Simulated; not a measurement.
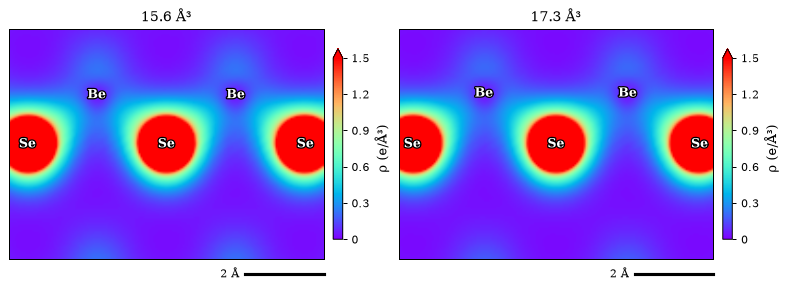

BeSe. The valence pseudo-density of cells scaled evenly to different volumes (given per atom above each panel), on the (101̄) plane of each (indices in the axes of the cell below), at one length scale and on one colour scale.

Computed with an electronic-structure code, Kohn-Sham DFT of a periodic cell, PBEsol, built-in PAW.

The density is the valence pseudo-density of a PAW calculation; it isn't the true density close to the nuclei.

The largest cell:

```
CELL_PARAMETERS angstrom
0.00000 2.58472 2.58472
2.58472 0.00000 2.58472
2.58472 2.58472 0.00000
ATOMIC_POSITIONS crystal
Se 0.75000 0.75000 0.75000
Be 0.00000 0.00000 0.00000
```

| volume (Å³/atom) | Be–Se contact in the plane (Å) | ρ at its midpoint (e/Å³) | pressure (GPa) | gap on the mesh (eV) | 
| --- | --- | --- | --- | --- |
| 15.64 | 2.166 | 0.653 | 6.9 | 2.38 | 
| 15.96 | 2.181 | ? | ? | ? | 
| 17.27 | 2.238 | 0.583 | −1.8 | 2.60 | 

What values belong in the row with question marks?

Over the known rows ln ρ falls by 1.57 per Å of Be–Se distance (the line through the two), which gives 0.638 e/Å³ at 2.181 Å; the calculation gives 0.638 e/Å³. For the pressure, a straight line in volume between the neighbouring rows gives 5.2 GPa; the calculation gives 4.8, lower because pressure rises ever faster on compression. For the gap on the mesh, a straight line in volume between the neighbouring rows gives 2.42 eV; the calculation gives 2.43.

Run times: 3 timed runs behind this (PBEsol single point; inputs of 2 atoms) took 1.8 to 2.2 s of wall time each, on one thread of Intel Xeon at 2.3 GHz. Launch command: `dft run input.yaml --threads 1 --pin off --max-ram 3584MiB --backend cpu --events-out ev --progress --plain --runs-dir out`. The hosts were shared, and the program was a development build.
